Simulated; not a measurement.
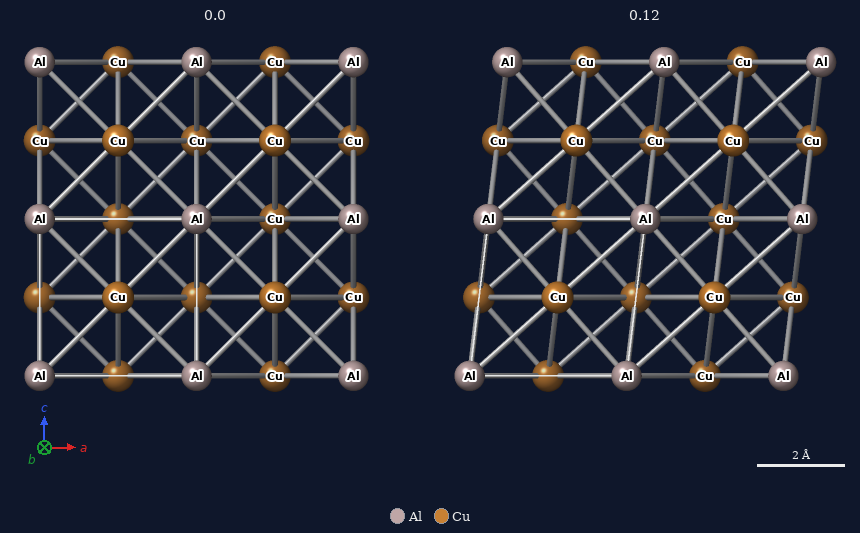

A crystal of AlCu3 (set up in Pm-3m), under shear of c along a (cell held, atoms fixed by symmetry), with energies (extrapolated to zero smearing) counted from the relaxed crystal, which is the row at zero. The picture shows the first and the last member. Style: ball-and-stick. Shown: the cell of the calculation, repeated 2 × 1 × 2 with one cell outlined, along the b axis.

Computed with an electronic-structure code: DFT r2SCAN, scalar-relativistic, plane waves, PAW. (plane-wave cutoff 500 eV; k-point mesh 14 × 14 × 14; occupations gaussian; smearing width 0.1 eV; no spin polarisation)

```json
{"strain": "0.0", "energy (meV/atom)": "0.00", "a (Å)": "3.642", "c (Å)": "3.642"}
{"strain": "0.02", "energy (meV/atom)": "1.37", "a (Å)": "3.642", "c (Å)": "3.643"}
{"strain": "0.04", "energy (meV/atom)": "?", "a (Å)": "?", "c (Å)": "?"}
{"strain": "0.06", "energy (meV/atom)": "13.22", "a (Å)": "3.642", "c (Å)": "3.648"}
{"strain": "0.08", "energy (meV/atom)": "24.06", "a (Å)": "3.642", "c (Å)": "3.653"}
{"strain": "0.12", "energy (meV/atom)": "54.69", "a (Å)": "3.642", "c (Å)": "3.668"}
```

> Fill in the missing row.

A parabola through three neighbouring rows (0.0, 0.02, 0.06) gives, with Lagrange weights, (−0.3333)(0.00) + (1.0000)(1.37) + (0.3333)(13.22) = 5.78 meV/atom. The calculation gives 5.65 meV/atom (a = 3.642 Å, c = 3.645 Å). The estimate is 0.13 meV/atom too high. From the first member to the last: Cu–Cu 2.575 → 2.734 Å, Al–Cu 2.575 → 2.734 Å, Cu–Cu 2.575 → 2.426 Å.

The whole series:

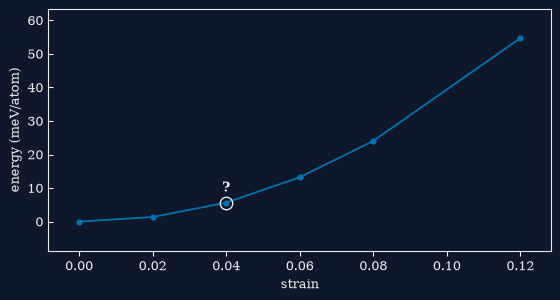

Whether another phase lies lower wasn't checked.

Timing: 6 of the runs behind this (r2SCAN single point; inputs of 4 atoms) needed 27 s to 5.9 min of wall time each (median 5.4 min), on one thread of Intel Xeon Platinum 8259CL (Skylake/Cascade Lake) or Intel Xeon at 2.5 GHz (Skylake/Cascade Lake). Launch command: `dft run input.yaml --threads 1 --pin off --max-ram 2560MiB --backend cpu --events-out ev --progress --plain --runs-dir out`. The hosts were shared, so the times are rough. The program was a development build.
